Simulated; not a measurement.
Here is a crystal structure:

```
CELL_PARAMETERS angstrom
3.08062 0.00000 0.00000
-1.54031 2.66790 0.00000
0.00000 0.00000 24.65946
ATOMIC_POSITIONS crystal
C 0.00000 0.00000 0.35141
Si 0.33333 0.66667 0.37692
C 0.33333 0.66667 0.45342
Si 0.66671 0.33341 0.47925
C 0.66679 0.33359 0.55503
Si 0.00016 0.00032 0.58273
O 0.99766 0.99532 0.64859
```

Question: Summarise the structure in words.

Answer: The structure is one of Si$_{3}$C$_{3}$O. The cell has 7 atoms, namely 3 Si, 3 C, 1 O. Each O atom is coordinated by one Si at 1.62 Å. The contacts within bonding distance build Si3C3O layers parallel to (001).

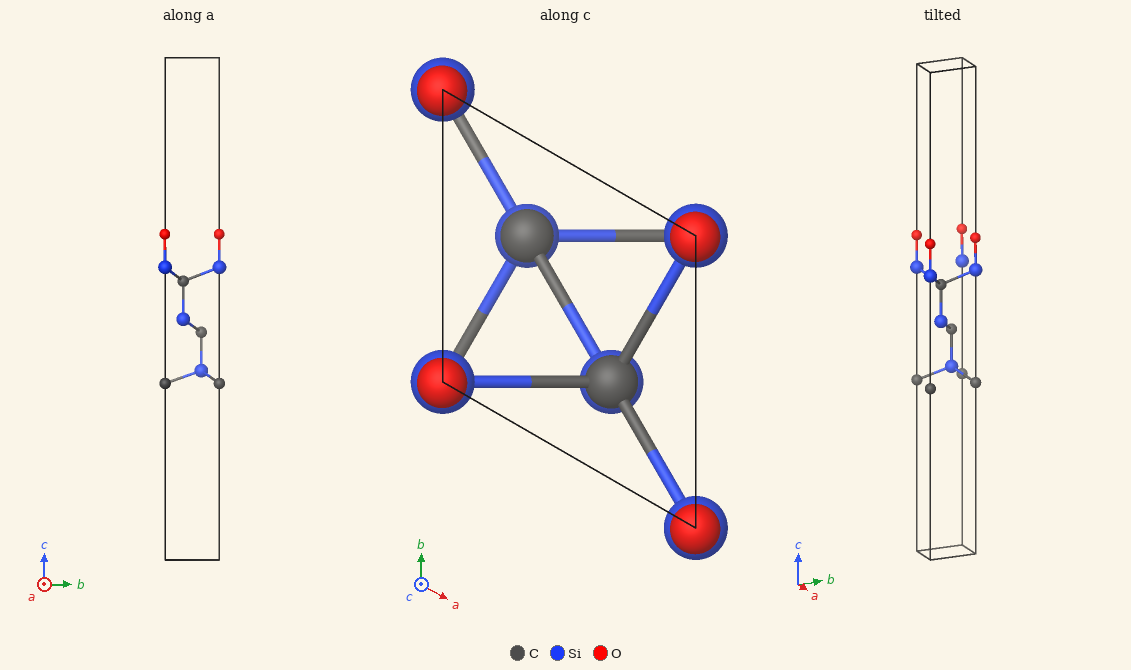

Ball-and-stick model, viewed along the a axis, along the c axis and slightly off an axis. The simulation cell is outlined; an atom on or near a face, edge or corner is repeated at each equivalent position. Colours: silicon blue, carbon dark grey, oxygen red.

Provenance: a structure based on an entry of the Crystallography Open Database, from which, or from its relaxed cell, a slab was cut and an adsorbate added. The atoms were relaxed in a fixed cell with DFT PBEsol, scalar-relativistic, plane waves, PAW, but for three held in place.

Some atoms or directions were held in place while the rest relaxed, and force components of up to 2.3 eV/Å remain.

The PBEsol relaxation behind this (7 atoms in its input) needed 2 min (wall time) on one thread of Intel Xeon 6975P-C (Granite Rapids), with a peak memory of 0.6 GiB. Launch command: `dft run input.yaml --threads 1 --pin off --max-ram 2560MiB --backend cpu --events-out ev --progress --plain --runs-dir out`. The host was shared, so the time is rough. The program was a development build.
